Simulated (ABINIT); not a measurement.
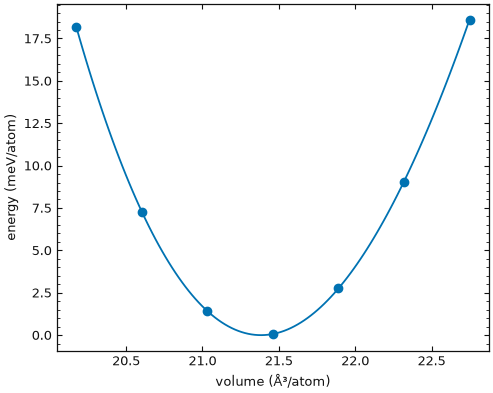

The picture above shows the energy against volume.

Computed with ABINIT 10.8.3: plane-wave DFT, no spin polarisation; energies at scaled volumes of the given cell, shape and fractions fixed, counted from the fit's minimum, third-order Birch-Murnaghan fit. Level: PBEsol.

### For which of these solids was it computed?
A. Ta, P6_3/mmc (No. 194)
B. Ga₂AsP, R3m (No. 160)
C. CuF₂, P4/mmm (No. 123)

B, Ga₂AsP: energy from 0.06 meV/atom to 18.61 meV/atom, V0 21.38 Å³/atom, B0 76.6 GPa. The others give: CuF₂, energy from 0.06 meV/atom to 38.17 meV/atom, V0 16.15 Å³/atom, B0 78.7 GPa; Ta, energy from 0 meV/atom to 101 meV/atom, V0 18.11 Å³/atom, B0 202 GPa.

For CuF₂, limits of the calculation: pressures at fixed basis lie under the slope of the energies; the atomic fractions, and in a volume scan the shape, are frozen while scaling, which makes layered, chain and framework solids too stiff.

For Ga₂AsP, limits of the calculation: pressures at fixed basis lie under the slope of the energies; the atomic fractions, and in a volume scan the shape, are frozen while scaling, which makes layered, chain and framework solids too stiff.

For Ta, limits of the calculation: pressures at fixed basis lie under the slope of the energies; the atomic fractions, and in a volume scan the shape, are frozen while scaling, which makes layered, chain and framework solids too stiff.

Cost: 3 timed runs behind this (PBEsol equation of state; inputs of 2 to 4 atoms) needed 3.8 to 17 min of wall time each, on 1 to 4 threads or MPI ranks of Arm Neoverse V1 or Arm Neoverse V2. Launch command of the longest: `abinit run.abi > log 2>&1`. The hosts were shared with other jobs, which can slow a run.
